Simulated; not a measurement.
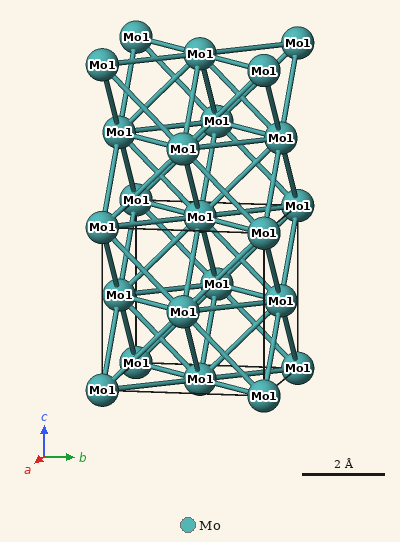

The input geometry (ball-and-stick view of the cell 4 times as large as that of the calculation, set on its symmetry axes, repeated 1 × 1 × 2, seen slightly off an axis; atoms are numbered from 1 in the order of the input). Near neighbours in the crystal (not all of them lie inside the picture): Mo has 12 Mo at 2.85 Å.

## Run report: Mo, geometry relaxation

The run: geometry relaxation of Mo (Fm-3m, 1 atom in the cell). Method and program: DFT PBE, scalar-relativistic, plane waves, PAW, no spin polarisation.

The structure derives from an entry of the Crystallography Open Database. Figures and captions count atoms from 1; the log counts them from 0 in places.

**What the program printed**
```
Engine: dft, aarch64-unknown-linux-gnu
Pseudopotentials: kind: paw
Pseudopotential: Mo, paw, valence charge 14, recommended cutoff 420 eV (normal), Mo.paw
Functional definition: PBE
  parameter kappa = 0.804
  parameter beta = 0.06672455060314922
  exchange = pbe_x(kappa = kappa, mu = beta*pi^2/3)
  correlation = pbe_c(beta = beta)
Crystal: 1 atoms, lattice volume = 16.363 Å³
Basis set: ecut = 420 eV, 331 PW (Γ), exchange–correlation on 40×40×40 points (8 copies of the dense FFT grid, shifted against one another)
Bands: 11, of which v1, the nominal top of the filled ones, is band 7 counted from 1 (6 counted from 0)
Symmetry: 48 space group operations
Space group: Fm-3m (ITA 225), of the structure as read, at distance tolerance 2.5e-5 Å
k-points: 195 of 5832
Non-local potential: Mo, projectors of the file, l = 0: 3, l = 1: 2, l = 2: 2, l = 3: 1
PAW form: soft (Blöchl's): semilocal exchange-correlation on the pseudo side does not see the compensation charge
PAW one-centre angular grid: Mo, 590 points (default); XC on 64 Gauss nodes
Initial density: superposition of atomic densities (neutral atoms: chi_scale 0, normalization atom), corrected by the library's trained network
Initial wavefunctions: pseudopotential atomic-orbital guess
Functional: x = pbe(κ = 0.804, μ = 0.2195149727645171), c = pbe(β = 0.06672455060314922)
SCF iter   1: F=—  HF=-4955.597003 eV  |F-HF|=—  |Δ(HF+E_count)|=         —  Δρ=4.08e-3  dr2=2.75e-3  ethr=1.77e-3  ⟨swp⟩=5.0  Hψ=12532  notcnv=0
preconditioner: auto → none  [metal: Δε(μ)=0.016 eV  Ē_g=7.724 eV  σ=0.100 eV  W_gap=0.09  n_scr=0 (ndim 8)  ℏωp=22.5 eV  f_vac=0.000  D(μ)=1.27/eV (n_scr^D=14)]
SCF iter   2: F=—  HF=-4955.596183 eV  |F-HF|=—  |Δ(HF+E_count)|=   8.20e-4  Δρ=1.16e-3  dr2=7.07e-5  ethr=1.96e-5  ⟨swp⟩=2.3  Hψ=4461  notcnv=0
SCF iter   3: F=—  HF=-4955.596217 eV  |F-HF|=—  |Δ(HF+E_count)|=   3.46e-5  Δρ=4.99e-4  dr2=1.31e-5  ethr=5.05e-7  ⟨swp⟩=1.1  Hψ=2164  notcnv=0
iter 4 did not close the SCF: its close was put off for the readings that it lacked (scf_convergence_deferred on its scf_iter line)
SCF iter   4: F=-4955.596228 eV  HF=-4955.596228 eV  |F-HF|=4.35e-8  |Δ(HF+E_count)|=   1.05e-5  Δρ=3.15e-5  dr2=4.12e-8  ethr=9.38e-8  ⟨swp⟩=2.1  Hψ=3317  notcnv=0
iter 5 did not close the SCF: its close was put off for the readings that it lacked (scf_convergence_deferred on its scf_iter line)
SCF iter   5: F=-4955.596228 eV  HF=-4955.596228 eV  |F-HF|=7.75e-10  |Δ(HF+E_count)|=   5.31e-8  Δρ=3.39e-6  dr2=9.44e-10  ethr=2.94e-10  ⟨swp⟩=2.2  Hψ=2944  notcnv=0
SCF iter   6: F=-4955.596228 eV  HF=-4955.596228 eV  |F-HF|=2.73e-12  |Δ(HF+E_count)|=  3.42e-10  Δρ=3.36e-7  dr2=3.72e-12  ethr=6.74e-12  ⟨swp⟩=4.3  Hψ=10370  notcnv=0
SCF 1 converged in 6 iterations: F = -4955.596228 eV  dr2 = 3.72e-12
  greatest PAW one-centre occupation: 0.998 electrons in one spin orbital (limit 2), on the Mo atom at site 0 (counted from 0), in its partial waves of l = 0
relax step   1: F+E_penalty+E_count = -4955.59622786 eV  Δ(F+E_penalty+E_count) = +0.000e0 eV  max|allowed force component| = 0.000e0 eV/Å  Δτ_max = 0.0000 Å  P = -4.791 GPa  Ω = 16.363 Å³  (6 SCF iters, accepted)
Crystal: 1 atoms, lattice volume = 15.293 Å³
Basis set: ecut = 420 eV, 307 PW (Γ), exchange–correlation on 40×40×40 points (8 copies of the dense FFT grid, shifted against one another)
Initial density: handed on by an earlier stage of this run
Initial wavefunctions: those handed on with the density
iter 1 solved again at ethr=3.73e-6 eV; its pass at ethr=3.10e-3 eV (dr2=5.22e-4 eV) is discarded
SCF iter   1: F=—  HF=-4955.574124 eV  |F-HF|=—  |Δ(HF+E_count)|=         —  Δρ=3.21e-3  dr2=5.11e-4  ethr=3.73e-6  ⟨swp⟩=1.7  Hψ=16577  notcnv=0
preconditioner: auto → none  [metal: Δε(μ)=0.006 eV  Ē_g=8.296 eV  σ=0.100 eV  W_gap=0.04  n_scr=0 (ndim 8)  ℏωp=23.3 eV  f_vac=0.000  D(μ)=1.23/eV (n_scr^D=14)]
SCF iter   2: F=—  HF=-4955.574439 eV  |F-HF|=—  |Δ(HF+E_count)|=   3.15e-4  Δρ=1.61e-3  dr2=1.28e-4  ethr=3.65e-6  ⟨swp⟩=1.0  Hψ=2145  notcnv=0
SCF iter   3: F=—  HF=-4955.574555 eV  |F-HF|=—  |Δ(HF+E_count)|=   1.15e-4  Δρ=7.98e-5  dr2=7.94e-7  ethr=9.13e-7  ⟨swp⟩=1.1  Hψ=2251  notcnv=0
SCF iter   4: F=—  HF=-4955.574554 eV  |F-HF|=—  |Δ(HF+E_count)|=   3.03e-7  Δρ=3.19e-5  dr2=3.30e-8  ethr=7.14e-10  ⟨swp⟩=8.9  Hψ=14719  notcnv=0
SCF iter   5: F=-4955.574554 eV  HF=-4955.574554 eV  |F-HF|=6.18e-10  |Δ(HF+E_count)|=   2.40e-9  Δρ=4.16e-6  dr2=5.19e-10  ethr=2.36e-10  ⟨swp⟩=4.9  Hψ=10894  notcnv=0
SCF 2 converged in 5 iterations: F = -4955.574554 eV  dr2 = 5.19e-10
relax step   2: F+E_penalty+E_count = -4955.57455433 eV  Δ(F+E_penalty+E_count) = +2.167e-2 eV  max|allowed force component| = 0.000e0 eV/Å  Δτ_max = 0.0000 Å  P = +12.315 GPa  Ω = 15.293 Å³  energy of the carried Pulay correction = +2.775e-4 eV  (5 SCF iters, dr2 threshold 1.00e-7 eV, rejected (line search))
Crystal: 1 atoms, lattice volume = 16.048 Å³
iter 1 solved again at ethr=2.04e-6 eV; its pass at ethr=3.10e-3 eV (dr2=2.85e-4 eV) is discarded
SCF iter   1: F=—  HF=-4955.601180 eV  |F-HF|=—  |Δ(HF+E_count)|=         —  Δρ=2.27e-3  dr2=2.73e-4  ethr=2.04e-6  ⟨swp⟩=2.2  Hψ=16340  notcnv=0
preconditioner: auto → none  [metal: Δε(μ)=0.009 eV  Ē_g=7.892 eV  σ=0.100 eV  W_gap=0.05  n_scr=0 (ndim 8)  ℏωp=22.7 eV  f_vac=0.000  D(μ)=1.24/eV (n_scr^D=14)]
SCF iter   2: F=—  HF=-4955.601353 eV  |F-HF|=—  |Δ(HF+E_count)|=   1.74e-4  Δρ=1.13e-3  dr2=6.72e-5  ethr=1.95e-6  ⟨swp⟩=1.0  Hψ=2145  notcnv=0
SCF iter   3: F=—  HF=-4955.601417 eV  |F-HF|=—  |Δ(HF+E_count)|=   6.38e-5  Δρ=1.28e-4  dr2=2.33e-6  ethr=4.80e-7  ⟨swp⟩=2.0  Hψ=3312  notcnv=0
SCF iter   4: F=—  HF=-4955.601416 eV  |F-HF|=—  |Δ(HF+E_count)|=   8.41e-7  Δρ=2.11e-5  dr2=1.45e-8  ethr=1.66e-8  ⟨swp⟩=2.1  Hψ=3113  notcnv=0
SCF iter   5: F=—  HF=-4955.601417 eV  |F-HF|=—  |Δ(HF+E_count)|=   5.59e-7  Δρ=2.21e-6  dr2=2.22e-10  ethr=1.04e-10  ⟨swp⟩=2.3  Hψ=3353  notcnv=0
SCF iter   6: F=-4955.601417 eV  HF=-4955.601417 eV  |F-HF|=1.82e-12  |Δ(HF+E_count)|=  2.13e-10  Δρ=1.56e-7  dr2=1.08e-12  ethr=1.00e-12  ⟨swp⟩=5.0  Hψ=8433  notcnv=0
SCF 3 converged in 6 iterations: F = -4955.601417 eV  dr2 = 1.08e-12
relax step   3: F+E_penalty+E_count = -4955.60141675 eV  Δ(F+E_penalty+E_count) = -5.189e-3 eV  max|allowed force component| = 0.000e0 eV/Å  Δτ_max = 0.0000 Å  P = -0.343 GPa  Ω = 16.048 Å³  energy of the carried Pulay correction = +7.967e-5 eV  (6 SCF iters, accepted)
Crystal: 1 atoms, lattice volume = 16.025 Å³
iter 1 solved again at ethr=2.80e-9 eV; its pass at ethr=3.10e-3 eV (dr2=3.92e-7 eV) is discarded
SCF iter   1: F=—  HF=-4955.601447 eV  |F-HF|=—  |Δ(HF+E_count)|=         —  Δρ=7.13e-5  dr2=2.86e-7  ethr=2.80e-9  ⟨swp⟩=2.9  Hψ=15517  notcnv=0
preconditioner: auto → none  [metal: Δε(μ)=0.007 eV  Ē_g=7.904 eV  σ=0.100 eV  W_gap=0.04  n_scr=0 (ndim 8)  ℏωp=22.7 eV  f_vac=0.000  D(μ)=1.24/eV (n_scr^D=14)]
SCF iter   2: F=-4955.601447 eV  HF=-4955.601447 eV  |F-HF|=5.36e-8  |Δ(HF+E_count)|=   3.76e-7  Δρ=3.63e-5  dr2=7.11e-8  ethr=7.14e-10  ⟨swp⟩=5.3  Hψ=10481  notcnv=0
SCF 4 converged in 2 iterations: F = -4955.601447 eV  dr2 = 7.11e-8
relax step   4: F+E_penalty+E_count = -4955.60144742 eV  Δ(F+E_penalty+E_count) = -3.067e-5 eV  max|allowed force component| = 0.000e0 eV/Å  Δτ_max = 0.0000 Å  P = +0.012 GPa  Ω = 16.025 Å³  energy of the carried Pulay correction = +8.574e-5 eV  (2 SCF iters, dr2 threshold 1.00e-7 eV, accepted)
Initial wavefunctions: pseudopotential atomic-orbital guess (no wavefunctions were taken with the density)
iter 1 solved again at ethr=1.70e-8 eV; its pass at ethr=3.10e-3 eV (dr2=2.38e-6 eV) is discarded
SCF iter   1: F=—  HF=-4955.601359 eV  |F-HF|=—  |Δ(HF+E_count)|=         —  Δρ=4.81e-5  dr2=1.15e-7  ethr=1.70e-8  ⟨swp⟩=3.1  Hψ=18750  notcnv=0
SCF iter   2: F=—  HF=-4955.601359 eV  |F-HF|=—  |Δ(HF+E_count)|=   4.61e-7  Δρ=2.18e-5  dr2=2.36e-8  ethr=8.20e-10  ⟨swp⟩=1.0  Hψ=2145  notcnv=0
SCF iter   3: F=—  HF=-4955.601359 eV  |F-HF|=—  |Δ(HF+E_count)|=   9.47e-9  Δρ=1.97e-6  dr2=4.66e-10  ethr=1.69e-10  ⟨swp⟩=2.0  Hψ=3517  notcnv=0
SCF iter   4: F=—  HF=-4955.601359 eV  |F-HF|=—  |Δ(HF+E_count)|=  7.00e-11  Δρ=7.52e-7  dr2=1.88e-11  ethr=3.33e-12  ⟨swp⟩=2.1  Hψ=3142  notcnv=0
SCF iter   5: F=-4955.601359 eV  HF=-4955.601359 eV  |F-HF|=1.82e-12  |Δ(HF+E_count)|=  3.27e-11  Δρ=8.04e-8  dr2=3.77e-13  ethr=1.00e-12  ⟨swp⟩=5.0  Hψ=7545  notcnv=0
SCF 5 converged in 5 iterations: F = -4955.601359 eV  dr2 = 3.77e-13
relax step   5: F+E_penalty+E_count = -4955.60135914 eV  Δ(F+E_penalty+E_count) = +8.828e-5 eV  max|allowed force component| = 0.000e0 eV/Å  Δτ_max = 0.0000 Å  P = +0.014 GPa  Ω = 16.025 Å³  stress off target by 1.35e-2 GPa  SCF on the basis re-selected at this cell (its energy is not comparable with the rows above)  (5 SCF iters)
```

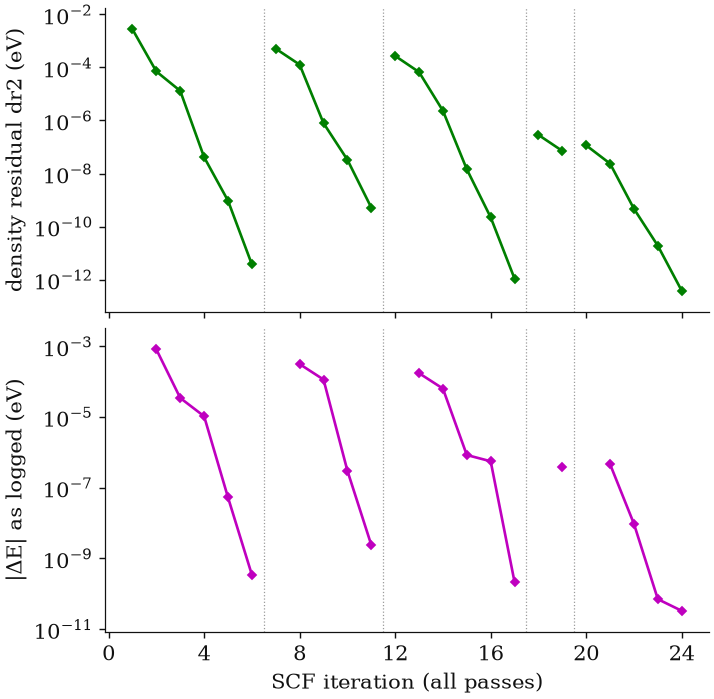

Convergence of the self-consistent field: density residual dr2 and size of the energy change against the SCF iteration. The dotted lines part the SCF passes of the relaxation: geometry steps, rejected trials and re-solves on a re-selected basis. The 5 passes take 2 to 6 iterations each, 24 in all.

```
basis re-selected at this cell: Δ(F+E_penalty+E_count) = +8.828e-5 eV, ΔP = +0.001 GPa vs the last step (what re-selecting the basis moved, of the pressure what is left beyond the Pulay correction that the steps carried, after the strain that the cell walked since its last selection, with what the two solves' SCF thresholds leave and, on support functions, any second-order correction that the steps lacked; it is no measure of the basis error at this ecutwfc). This SCF's stress stands 1.35e-2 GPa from its target on what of the cell is left free (relax.cell.stress_tol is 5.00e-2 GPa) and its largest allowed force component is 0.00e0 eV/Å (relax.f_tol is 5.00e-3 eV/Å): within both
SCF converged after 5 iterations
Free energy (F): -4955.601359 eV
Harris-Foulkes:  -4955.601359 eV  (|F-HF|=1.82e-12)
Internal energy: -4955.595167 eV  (E = F + TS)
E sigma→0 (E₀):  -4955.598263 eV
Entropy (-TS):   -0.006192 eV (-6.192 meV/atom)
Fermi energy:    20.074890 eV
--- Per-component energies (eV) ---
  E_band       = -61.103668
  E_kinetic    = 440.841505
  E_local      = -804.351015  (includes V_loc(G=0)·N_el)
  E_nonlocal   = 143.208576
  E_hartree    = 266.000586
  E_xc         = -183.266649
  E_vxc        = -228.713961  (∫ρ·V_xc dr)
  E_paw        = -3201.359680  (= ΣΔE_a)
  E_vpaw       = -144.089988  (= ΣTr[D̂ρ^β])
  E_aug_tail   = 0.000042  (compensation charges beyond the density's cutoff)
  E_ewald      = -1616.668532
  E_smearing   = -0.006192  (= −TS)
  E_closure    = 0.000000  (closes the sum)
  Σ components = -4955.601359   (vs F -4955.601359, Δ=0.00e0)
--- Forces (eV/Å), atoms counted from 1 ---
  atom   1  Mo    -0.00000000    -0.00000000    -0.00000000
  max |Σ_I F_I| component: 1.64e-32 eV/Å
--- Stress (GPa, compression-positive) ---
        0.013541      -0.000000      -0.000000
       -0.000000       0.013541      -0.000000
       -0.000000      -0.000000       0.013541
  P = ⅓ Tr σ = 0.0135 GPa (0.135 kbar)
--- Band table (eV; the first three rows and the last of 195) ---
  k-point 0: bands = ["-40.6230", "-13.9604", "-13.9604", "-13.9604", "13.3646", "19.3782", "19.3782", "19.3782", "22.0520", "22.0520", "33.0951"]
  k-point 1: bands = ["-40.6164", "-14.0022", "-13.9657", "-13.9657", "13.4909", "19.2917", "19.4359", "19.4359", "22.0052", "22.0052", "33.3355"]
  k-point 2: bands = ["-40.5972", "-14.1214", "-13.9806", "-13.9806", "13.8521", "19.0716", "19.5862", "19.5862", "21.9002", "21.9002", "33.9894"]
  k-point 194: bands = ["-40.3245", "-14.8746", "-14.7444", "-14.4456", "16.5847", "17.7928", "18.8299", "21.4869", "24.7007", "30.3374", "31.3538"]
--- Relaxed structure (4 steps of the walk, 3 accepted, 1 SCFs on fresh bases) ---
  F+E_penalty+E_count = -4955.60135914 eV   max|allowed force component| = 0.000e0 eV/Å   (the final SCF, on the basis selected at the relaxed cell)
  cell:  # Å, volume = 16.0247 Å³
    - [1.5916306537188832e-36, 2.0010280216616305, 2.0010280216616305]
    - [2.0010280216616305, 4.617748215467728e-35, 2.0010280216616305]
    - [2.0010280216616305, 2.0010280216616305, -5.73229353700754e-35]
  atoms:
    - { symbol: Mo, position: [0.0, 0.0, 0.0] }
```

**Trajectory as extended XYZ (Å, eV, eV/Å), 5 frames, from step=1 to step=5**
```
1
Lattice="0.0000 2.0150 2.0150 2.0150 0.0000 2.0150 2.0150 2.0150 0.0000" Properties=species:S:1:pos:R:3:forces:R:3 step=1 energy=-4955.59623 pressure_GPa=-4.79
Mo    0.0000    0.0000    0.0000    0.0000   0.0000   0.0000
1
Lattice="0.0000 1.9701 1.9701 1.9701 0.0000 1.9701 1.9701 1.9701 0.0000" Properties=species:S:1:pos:R:3:forces:R:3 step=2 energy=-4955.57455 pressure_GPa=12.32 accepted=F
Mo    0.0000    0.0000    0.0000    0.0000   0.0000   0.0000
1
Lattice="0.0000 2.0020 2.0020 2.0020 0.0000 2.0020 2.0020 2.0020 0.0000" Properties=species:S:1:pos:R:3:forces:R:3 step=3 energy=-4955.60142 pressure_GPa=-0.34
Mo    0.0000    0.0000    0.0000    0.0000   0.0000   0.0000
1
Lattice="0.0000 2.0010 2.0010 2.0010 0.0000 2.0010 2.0010 2.0010 0.0000" Properties=species:S:1:pos:R:3:forces:R:3 step=4 energy=-4955.60145 pressure_GPa=0.01
Mo    0.0000    0.0000    0.0000    0.0000   0.0000   0.0000
1
Lattice="0.0000 2.0010 2.0010 2.0010 0.0000 2.0010 2.0010 2.0010 0.0000" Properties=species:S:1:pos:R:3:forces:R:3 step=5 energy=-4955.60136 pressure_GPa=0.01
Mo    0.0000    0.0000    0.0000    0.0000   0.0000   0.0000
```

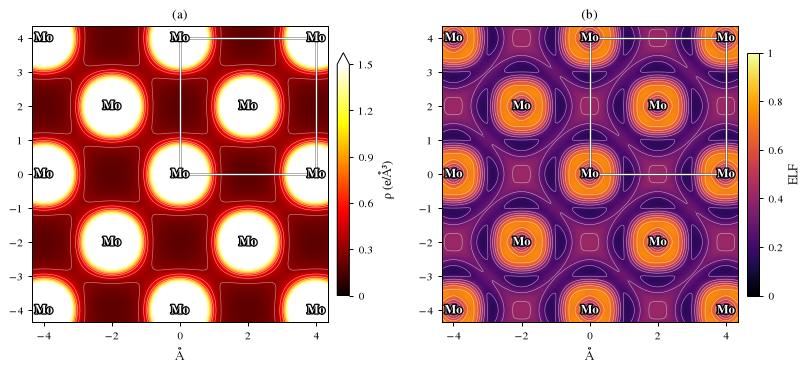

(a) valence pseudo-density; (b) electron localisation function on the (100) plane of the conventional cell. The section cuts through Mo sites. Mo–Mo (2.83 Å): the density is about 0.32 e/Å³ at the midpoint; the ELF is about 0.30 at the midpoint; no localised pair between them. Away from the nuclei the density in this plane falls to 0.19 e/Å³ at its lowest. The strong features right at Mo lie inside the PAW spheres (semicore, d or f shells) and say nothing about bonding. The fields are those of the smooth PAW valence density.

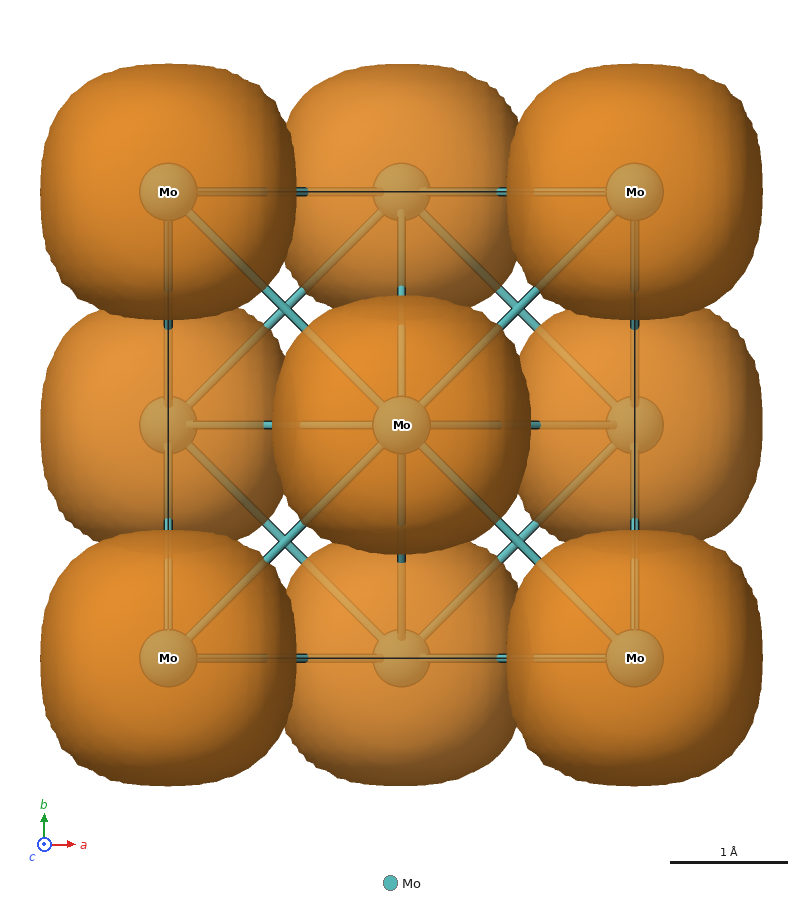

Isosurface of the valence pseudo-density at 0.4 e/Å³ (orange), seen along the c axis. Sticks mark near contacts. The outline is the cell set on symmetry axes. At this value the density breaks into separate islands; it holds about 80 % of the electrons treated as valence (semicore included). It is pinched off along the Mo–Mo (2.83 Å) contacts. On the grid the lowest density along these lines, outside the cores, is 0.32 e/Å³ (Mo–Mo, 2.83 Å).

This output came from the following input.

**The input**
```yaml
crystal:
  lattice:
    - [0.0, 2.015, 2.015]
    - [2.015, 0.0, 2.015]
    - [2.015, 2.015, 0.0]
  atoms:
    - { symbol: Mo, position: [0.0, 0.0, 0.0] }
basis:
  ecutwfc: 420
kpoints:
  mp_grid: { grid: [18, 18, 18] }
hamiltonian:
  xc: pbe
scf:
  occupations: { method: gaussian, width: 0.1 }
output:
  forces: true
  stress: true
  eigenvalues: true
  write_density: true
  write_potential: true
  elf: true
  volumetric_format: npy
relax:
  adjacent_minimum: "off"
  f_tol: 0.005
  max_steps: 80
  cell: { stress_tol: 0.05 }
```

Command:
```bash
dft run input.yaml --threads 1 --pin off --max-ram 2048MiB --backend cpu --events-out ev --progress --plain --runs-dir out
```

**Results in brief**

| quantity | value |
| --- | --- |
| outcome | converged |
| space group (tolerance 0.01 Å) | Fm-3m (225) |
| electrons treated | 14 |
| free energy | −4955.6014 eV |
| Fermi energy | 20.075 eV |
| gap on the k-point mesh | none (metallic) |
| pressure | 0.01 GPa |
| final volume | 16.02 Å³ |
| largest force (length of the vector) at the end | under 0.001 eV/Å |
| final cell | a = 2.830 Å, b = 2.830 Å, c = 2.830 Å, α = 60.00°, β = 60.00°, γ = 60.00° |
| hardware | 1 thread of Arm Neoverse V2, 24 GiB of memory available, shared host |
| wall time | 8.7 s |
| peak memory | 0.31 GiB |
